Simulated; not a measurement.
## YS: one change and its effect

System: YS (Imm2, 2 atoms in the cell).
Method of run 1: DFT r2SCAN, scalar-relativistic, plane waves, PAW, no spin polarisation.

The structure derives from an entry of the Crystallography Open Database. Text and figures count atoms from 1; the logs count them from 0 in places.

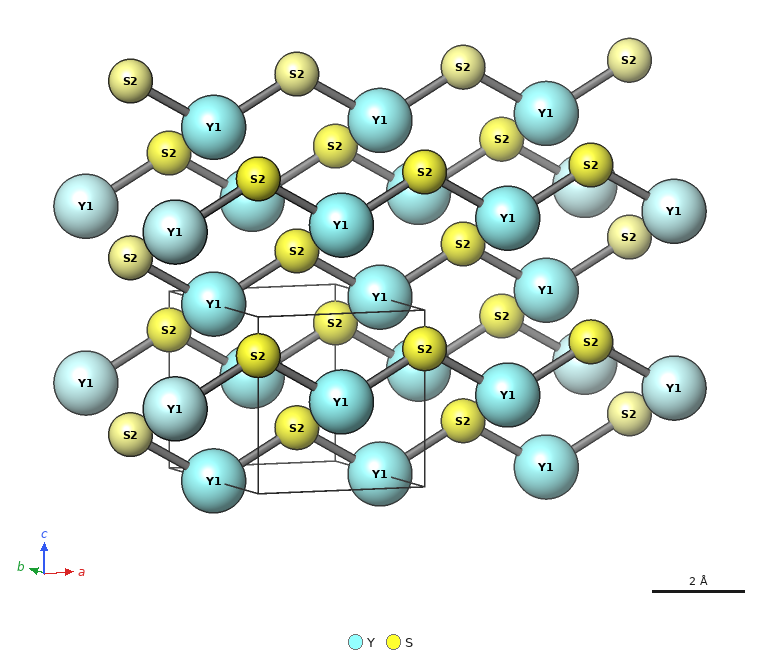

Figure 1. The input geometry (ball-and-stick view of the cell 2 times as large as that of the calculation, set on its symmetry axes, repeated 2 × 1 × 2, seen slightly off an axis; neighbours outside the cell are drawn fainter; atoms are numbered from 1 in the order of the input). An atom can appear more than once, as a periodic image. Near neighbours in the periodic cell (some may lie outside the picture): Y has 2 S at 2.23 Å; S has 2 Y at 2.23 Å.

### Input file, run 1
```yaml
crystal:
  lattice:
    - [0.0, 2.74365, 2.74365]
    - [2.74365, 0.0, 2.74365]
    - [2.74365, 2.74365, 0.0]
  atoms:
    - { symbol: "Y", position: [0.5, 0.5, 0.5] }
    - { symbol: S, position: [0.0, 0.0, -0.2186867859] }
basis:
  ecutwfc: 500
kpoints:
  mp_grid: { grid: [16, 16, 16] }
hamiltonian:
  xc: r2scan
scf:
  occupations: { method: gaussian, width: 0.15 }
output:
  forces: true
  stress: true
  eigenvalues: true
```

Launched with:
```bash
dft run input.yaml --threads 1 --pin off --max-ram 2560MiB --backend cpu --events-out ev --progress --plain --runs-dir out
```

Hardware: 1 thread of Arm Neoverse V1, 24 GiB of memory available, shared host.

### Output, shortened to warnings, some set-up lines, iterations and results (run 1)
```
Basis set: ecut = 500 eV, 1067 PW (Γ), exchange–correlation on 120×120×120 points (64 copies of the dense FFT grid, shifted against one another)
Symmetry: 4 space group operations
k-points: 621 of 4096 (time reversal used)
Initial density: superposition of atomic densities (neutral atoms: chi_scale 0, normalization atom), corrected by the library's trained network
[...]
SCF iter   1: F=—  HF=-4767.130317 eV  |F-HF|=—  |Δ(HF+E_count)|=         —  Δρ=7.04e-3  dr2=1.59e-2  dr2_τ=4.44e-2  ethr=1.77e-3  ⟨swp⟩=5.0  Hψ=49964  notcnv=0
SCF iter   2: F=—  HF=-4767.207992 eV  |F-HF|=—  |Δ(HF+E_count)|=   7.77e-2  Δρ=4.91e-3  dr2=9.38e-3  dr2_τ=1.57e-4  ethr=9.37e-5  ⟨swp⟩=2.0  Hψ=20340  notcnv=0  defer=136
SCF iter   3: F=—  HF=-4767.208771 eV  |F-HF|=—  |Δ(HF+E_count)|=   7.79e-4  Δρ=1.13e-3  dr2=4.68e-4  dr2_τ=1.36e-4  ethr=5.52e-5  ⟨swp⟩=2.3  Hψ=11116  notcnv=0  defer=136
SCF iter   4: F=—  HF=-4767.209053 eV  |F-HF|=—  |Δ(HF+E_count)|=   2.82e-4  Δρ=6.45e-4  dr2=1.45e-4  dr2_τ=6.13e-6  ethr=2.75e-6  ⟨swp⟩=2.5  Hψ=12315  notcnv=0  defer=136
SCF iter   5: F=—  HF=-4767.209129 eV  |F-HF|=—  |Δ(HF+E_count)|=   7.59e-5  Δρ=1.03e-4  dr2=5.93e-6  dr2_τ=3.21e-7  ethr=8.52e-7  ⟨swp⟩=2.2  Hψ=11409  notcnv=0  defer=136
SCF iter   6: F=—  HF=-4767.209132 eV  |F-HF|=—  |Δ(HF+E_count)|=   2.47e-6  Δρ=2.86e-5  dr2=3.59e-7  dr2_τ=2.40e-8  ethr=3.49e-8  ⟨swp⟩=2.3  Hψ=12465  notcnv=0  defer=136
SCF iter   7: F=-4767.209132 eV  HF=-4767.209132 eV  |F-HF|=1.09e-8  |Δ(HF+E_count)|=   2.81e-7  Δρ=7.68e-6  dr2=3.23e-8  dr2_τ=1.43e-9  ethr=5.88e-10  ⟨swp⟩=6.7  Hψ=38798  …
SCF 1 converged in 7 iterations: F = -4767.209132 eV  dr2 = 3.23e-8
SCF converged after 7 iterations
Free energy (F): -4767.209132 eV
Harris-Foulkes:  -4767.209132 eV  (|F-HF|=1.09e-8)
Internal energy: -4767.193905 eV  (E = F + TS)
E sigma→0 (E₀):  -4767.201519 eV
Entropy (-TS):   -0.015226 eV (-7.613 meV/atom)
Fermi energy:    12.341572 eV
--- Per-component energies (eV) ---
  E_band       = -86.351234
  E_kinetic    = 427.600305
  E_local      = -679.956914  (includes V_loc(G=0)·N_el)
  E_nonlocal   = 79.449708
  E_hartree    = 225.081986
  E_xc         = -265.466369
  E_vxc        = -324.756205  (∫ρ·V_xc dr)
  E_paw        = -3452.141980  (= ΣΔE_a)
  E_vpaw       = -55.763686  (= ΣTr[D̂ρ^β])
  E_aug_tail   = 0.000004  (compensation charges beyond the density's cutoff)
  E_vtau       = 16.911278  (kinetic-family band-sum trace: ∫τ·v_τ [+ j·A + Jᵃ·Aᵃ] dr)
  E_ewald      = -1101.496926
  E_core_change = -0.263720  (= ΣΔE_core)
  E_smearing   = -0.015226  (= −TS)
  E_closure    = -0.000000  (closes the sum)
  Σ components = -4767.209132   (vs F -4767.209132, Δ=0.00e0)
--- Forces (eV/Å), atoms counted from 1 ---
  atom   1  Y     -4.83382136    -4.83382136     0.00000000
  atom   2  S      4.83383033     4.83383033     0.00000000
  max |Σ_I F_I| component: 8.96e-6 eV/Å
--- Stress (GPa, compression-positive) ---
       47.900351     -24.519737       0.000000
      -24.519737      47.900351       0.000000
        0.000000       0.000000      -2.332483
  P = ⅓ Tr σ = 31.1561 GPa (311.561 kbar)
```

For run 2 the input was changed thus:
```diff
-    - { symbol: S, position: [0.0, 0.0, -0.2186867859] }
+    - { symbol: S, position: [0.0, 0.0, -0.1093433929] }
```

What does this change do to the results?

With the same functional and potentials, run 2 lies 1081.1 meV per atom lower. The pressure goes from 31.16 to 10.15 GPa. The largest force goes from 6.836 to 3.451 eV/Å. The number of SCF iterations is the same.

### Output, shortened to warnings, some set-up lines, iterations and results (run 2)
```
Basis set: ecut = 500 eV, 1067 PW (Γ), exchange–correlation on 120×120×120 points (64 copies of the dense FFT grid, shifted against one another)
Symmetry: 4 space group operations
k-points: 621 of 4096 (time reversal used)
Initial density: superposition of atomic densities (neutral atoms: chi_scale 0, normalization atom), corrected by the library's trained network
[...]
SCF iter   1: F=—  HF=-4769.306300 eV  |F-HF|=—  |Δ(HF+E_count)|=         —  Δρ=5.56e-3  dr2=1.04e-2  dr2_τ=1.90e-2  ethr=1.77e-3  ⟨swp⟩=5.2  Hψ=47973  notcnv=0
SCF iter   2: F=—  HF=-4769.371627 eV  |F-HF|=—  |Δ(HF+E_count)|=   6.53e-2  Δρ=4.00e-3  dr2=6.65e-3  dr2_τ=9.33e-5  ethr=6.10e-5  ⟨swp⟩=2.0  Hψ=20348  notcnv=0  defer=110
SCF iter   3: F=—  HF=-4769.371163 eV  |F-HF|=—  |Δ(HF+E_count)|=   4.64e-4  Δρ=1.09e-3  dr2=4.69e-4  dr2_τ=1.58e-4  ethr=3.91e-5  ⟨swp⟩=2.4  Hψ=11850  notcnv=0  defer=110
SCF iter   4: F=—  HF=-4769.371242 eV  |F-HF|=—  |Δ(HF+E_count)|=   7.94e-5  Δρ=4.50e-4  dr2=6.82e-5  dr2_τ=2.43e-6  ethr=2.76e-6  ⟨swp⟩=2.2  Hψ=10607  notcnv=0  defer=110
SCF iter   5: F=—  HF=-4769.371265 eV  |F-HF|=—  |Δ(HF+E_count)|=   2.28e-5  Δρ=6.84e-5  dr2=2.70e-6  dr2_τ=1.04e-7  ethr=4.01e-7  ⟨swp⟩=2.0  Hψ=10845  notcnv=0  defer=110
SCF iter   6: F=—  HF=-4769.371267 eV  |F-HF|=—  |Δ(HF+E_count)|=   1.66e-6  Δρ=1.62e-5  dr2=1.48e-7  dr2_τ=4.29e-9  ethr=1.59e-8  ⟨swp⟩=2.3  Hψ=11323  notcnv=0  defer=111
SCF iter   7: F=-4769.371267 eV  HF=-4769.371267 eV  |F-HF|=2.26e-9  |Δ(HF+E_count)|=   1.61e-7  Δρ=3.79e-6  dr2=8.43e-9  dr2_τ=6.53e-10  ethr=5.88e-10  ⟨swp⟩=6.1  Hψ=37585  …
SCF 1 converged in 7 iterations: F = -4769.371267 eV  dr2 = 8.43e-9
SCF converged after 7 iterations
Free energy (F): -4769.371267 eV
Harris-Foulkes:  -4769.371267 eV  (|F-HF|=2.26e-9)
Internal energy: -4769.360933 eV  (E = F + TS)
E sigma→0 (E₀):  -4769.366100 eV
Entropy (-TS):   -0.010335 eV (-5.167 meV/atom)
Fermi energy:    12.567494 eV
--- Per-component energies (eV) ---
  E_band       = -86.544574
  E_kinetic    = 420.003883
  E_local      = -630.234403  (includes V_loc(G=0)·N_el)
  E_nonlocal   = 78.039353
  E_hartree    = 202.973955
  E_xc         = -263.642700
  E_vxc        = -321.805594  (∫ρ·V_xc dr)
  E_paw        = -3451.530878  (= ΣΔE_a)
  E_vpaw       = -55.066689  (= ΣTr[D̂ρ^β])
  E_aug_tail   = 0.000004  (compensation charges beyond the density's cutoff)
  E_vtau       = 16.572023  (kinetic-family band-sum trace: ∫τ·v_τ [+ j·A + Jᵃ·Aᵃ] dr)
  E_ewald      = -1124.706426
  E_core_change = -0.263720  (= ΣΔE_core)
  E_smearing   = -0.010335  (= −TS)
  E_closure    = 0.000000  (closes the sum)
  Σ components = -4769.371267   (vs F -4769.371267, Δ=0.00e0)
--- Forces (eV/Å), atoms counted from 1 ---
  atom   1  Y     -2.44045644    -2.44045644     0.00000000
  atom   2  S      2.44044662     2.44044662     0.00000000
  max |Σ_I F_I| component: 9.83e-6 eV/Å
--- Stress (GPa, compression-positive) ---
       14.829975      -4.029409      -0.000000
       -4.029409      14.829975       0.000000
        0.000000       0.000000       0.791549
  P = ⅓ Tr σ = 10.1505 GPa (101.505 kbar)
```

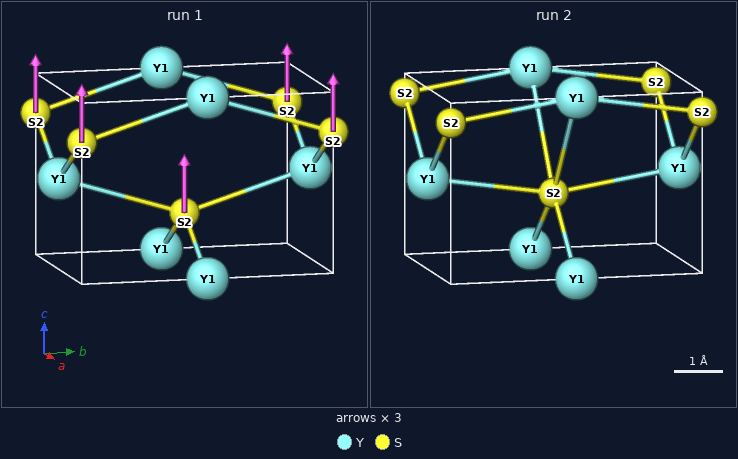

Figure 2. The two input geometries at one scale (ball-and-stick view of the cell 2 times as large as that of the calculation, set on its symmetry axes, seen slightly off an axis). The pink arrows on the first give the shifts of the atoms relative to the cell, magnified 3 times. S2 moves most: 0.42 Å. Y stays in place. The lattice vectors keep their values. Among the contacts that change: Y1–S2 3.397 → 3.058 Å.

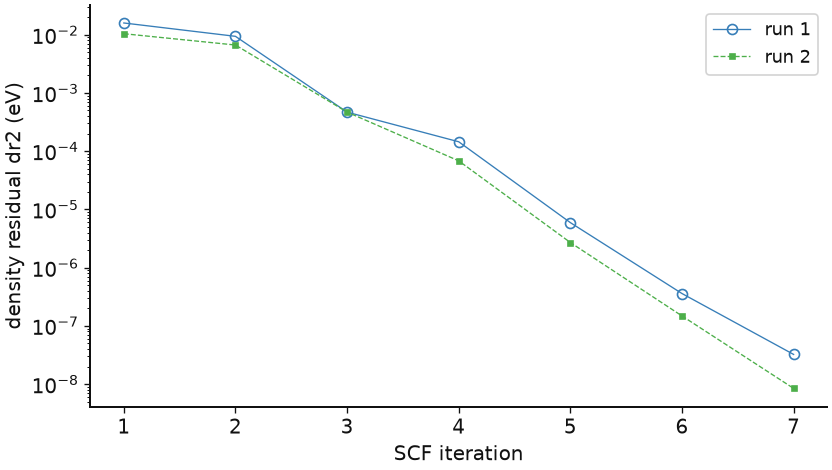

Figure 3. Convergence of the two runs: density residual dr2 against the SCF iteration. Run 1 takes 7 iterations in all, and run 2 takes 7.

### The two runs side by side

| quantity | run 1 | run 2 |
| --- | --- | --- |
| outcome | converged | converged |
| free energy per atom (eV) | −2383.6046 | −2384.6856 |
| energy per atom, smearing taken to zero (eV) | −2383.6008 | −2384.6830 |
| gap on the mesh (eV) | 0.00 | 0.00 |
| pressure (GPa) | 31.16 | 10.15 |
| largest force (eV/Å) | 6.836 | 3.451 |
| SCF iterations | 7 | 7 |
| irreducible k-points | 621 | 621 |
| plane waves at Γ | 1067 | 1067 |
| wall time (shared host) | 68 s | 63 s |

For both runs: The cell holds an odd number of electrons but the run has no spin polarisation, so a band is left half filled.
